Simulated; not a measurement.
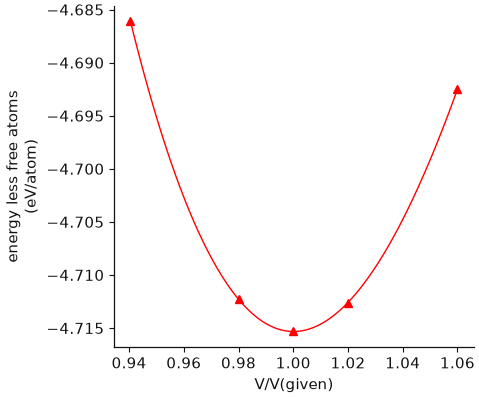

The plot gives the computed energy less free atoms against V/V(given).

How it was computed, with an electronic-structure code: periodic Kohn-Sham DFT of a crystal at fixed atoms, scaled to the stated factor times the given cell; pressure positive in compression, energy less spherical unpolarised free atoms. Level: PBE.

Question: For which of these solids was it computed?
A. Sc, P6_3/mmc (No. 194), 25.0 Å³/atom
B. TePt, F-43m (No. 216), 27.4 Å³/atom
C. InTe, Pm-3m (No. 221), 23.5 Å³/atom

Answer: B, TePt: energy less free atoms from −4.7153 eV/atom to −4.6861 eV/atom, V0 27.43 Å³/atom, B0 84.2 GPa. The others give: InTe, energy less free atoms from −2.8047 eV/atom to −2.5965 eV/atom; Sc, energy less free atoms from −4.5595 eV/atom to −4.5448 eV/atom, V0 24.66 Å³/atom, B0 54.6 GPa.

For InTe, limits of the calculation: no spin-orbit coupling on heavy atoms; the volumes run don't bracket the minimum of the energy, so any equilibrium value is extrapolated.

For Sc, limits of the calculation: the atomic fractions, and in a volume scan the shape, are frozen while scaling, which makes layered, chain and framework solids too stiff.

For TePt, limits of the calculation: no spin-orbit coupling on heavy atoms.

Time and hardware: 15 timed runs behind this (inputs of 2 atoms) needed 4.9 to 55 s of wall time each (median 15 s), on one thread of Arm Neoverse V1 (where recorded). Some hosts were shared, and the program was a development build.
